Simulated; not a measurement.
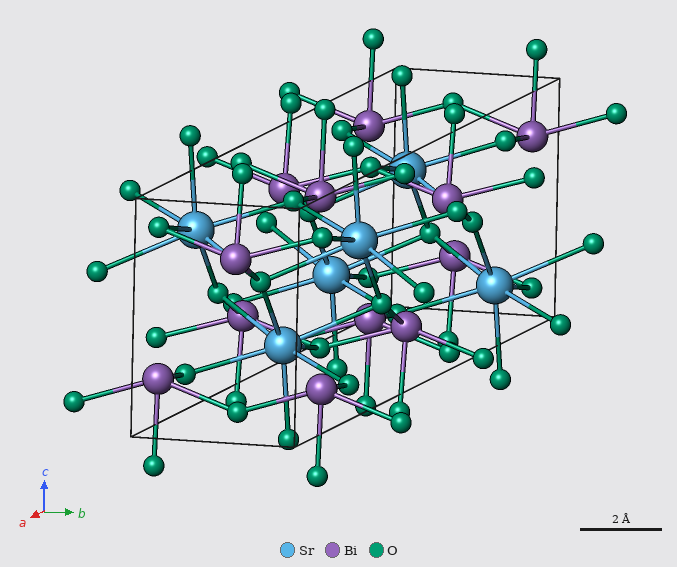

Ball-and-stick representation of a periodic structure, projected slightly off an axis. One conventional unit cell is framed, with atoms on its boundary repeated. Some neighbours outside the box are added.

SrBi₂O₄, space group C2/m (No. 12), a = 19.223 Å, b = 4.328 Å, c = 5.990 Å, α = 90.00°, β = 93.54°, γ = 90.00°. The model was built from a structure listed in the Materials Project. Earlier steps of the study may have refined or changed the cell and positions. The program was used for an electronic-structure calculation on it.

This one geometry was computed with an electronic-structure code (DFT, plane waves, PAW) at five levels of theory: PBE, PBE with spin-orbit coupling, r2SCAN, PBE0 and HSE06.

Q: Which level gives the highest pressure at this volume, and what does that say about its equilibrium volume?

A: Highest: PBE (4.6 GPa) and PBE with spin-orbit coupling (4.7 GPa), which points to the largest equilibrium volume. Lowest, with the smallest volume: PBE0 (0.1 GPa) and HSE06 (0.2 GPa). Levels within 0.5 GPa of each other can't be told apart.

Q: How does the band gap change with the level of theory?

A: PBE with spin-orbit coupling: a gap of 2.52 eV, indirect; PBE: a gap of 2.67 eV, indirect; r2SCAN: a gap of 3.11 eV, indirect; HSE06: a gap of 3.73 eV, indirect; PBE0: a gap of 4.42 eV, indirect.

Q: Collect the results in a table.

A:
| level | cutoff (eV) | k-mesh of the run's cell | gap (eV) | pressure (GPa) |
| --- | --- | --- | --- | --- |
| PBE | 420 | 6×6×4 | 2.67 | 4.6 |
| PBE with spin-orbit coupling | 420 | 6×6×4 | 2.52 | 4.7 |
| r2SCAN | 500 | 6×6×4 | 3.11 | 1.1 |
| PBE0 | 420 | 4×4×4 | 4.42 | 0.1 |
| HSE06 | 420 | 4×4×4 | 3.73 | 0.2 |

Gaps are taken on the k-mesh, the band path or extra points of each run.

Time and hardware: 5 timed runs behind this (inputs of 14 atoms) took 39 s to 4.8 min of wall time each (median 82 s), on one NVIDIA H100 GPU, with 2 threads of AMD EPYC 7R13 (Zen 3). For example: r2SCAN single point, 39 s; PBE band structure, 55 s; PBE0 single point, 4.5 min; HSE06 single point, 4.8 min. Each time covers all that its run computed. The hosts were shared with other jobs. The program was a development build.
